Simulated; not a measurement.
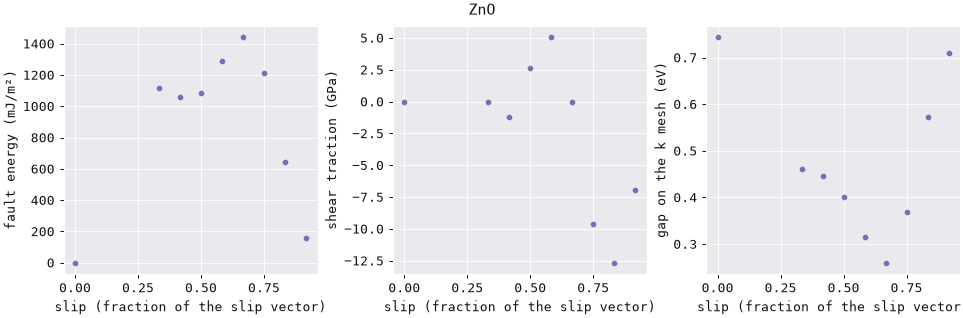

The picture above shows the fault energy, shear traction and gap on the k mesh against slip for ZnO, space group P6_3mc (No. 186).

The given structure:
```
CELL_PARAMETERS angstrom
-1.63974 -2.84011 0.00000
1.63974 -2.84011 0.00000
0.00000 0.00000 10.58626
ATOMIC_POSITIONS crystal
Zn 0.66667 0.66667 0.90520
Zn 0.66667 0.66667 0.40520
Zn 0.33333 0.33333 0.15520
Zn 0.33333 0.33333 0.65520
O 0.66667 0.66667 0.09475
O 0.66667 0.66667 0.59475
O 0.33333 0.33333 0.34475
O 0.33333 0.33333 0.84475
```

Calculation: rigid slide of a crystal across a plane by tilting cell vector c, one fault a cell, unrelaxed, by plane-wave density functional theory with PAW datasets, free energies less that of the undisturbed cell; scalar-relativistic. Level: PBE, no spin polarisation.

- wave cutoff: 420 eV
- k mesh: 9×9×3
- occupations: Gaussian
- smearing width: 0.05 eV
- k shift: (0, 0, 0) (mesh steps)
- start: relaxed
- height of the cut: 0 (fraction of cell vector c)
- slip vector: (1, 1) (multiples of cell vectors a and b)

The points at slip 0.0833, 0.1667 and 0.2500 are left out of the plot. What values does the calculation give there?

```json
{"slip (fraction of the slip vector)": "0.0833", "fault energy (mJ/m²)": "143.8", "shear traction (GPa)": "6.09", "gap on the k mesh (eV)": "0.717"}
{"slip (fraction of the slip vector)": "0.1667", "fault energy (mJ/m²)": "548.1", "shear traction (GPa)": "10.07", "gap on the k mesh (eV)": "0.613"}
{"slip (fraction of the slip vector)": "0.2500", "fault energy (mJ/m²)": "969.7", "shear traction (GPa)": "6.50", "gap on the k mesh (eV)": "0.487"}
```

Note: odd k mesh can miss points on the zone edge.

Run times: 12 of the runs behind this (PBE single point; inputs of 8 atoms) took 6.2 to 16 s of wall time each (median 14 s), on 2 threads of Arm Neoverse V2. Launch command: `dft run input.yaml --threads 2 --pin off --max-ram 5120MiB --backend cpu --events-out ev --progress --plain --runs-dir out`. The hosts were shared, so the times are rough. The program was a development build.
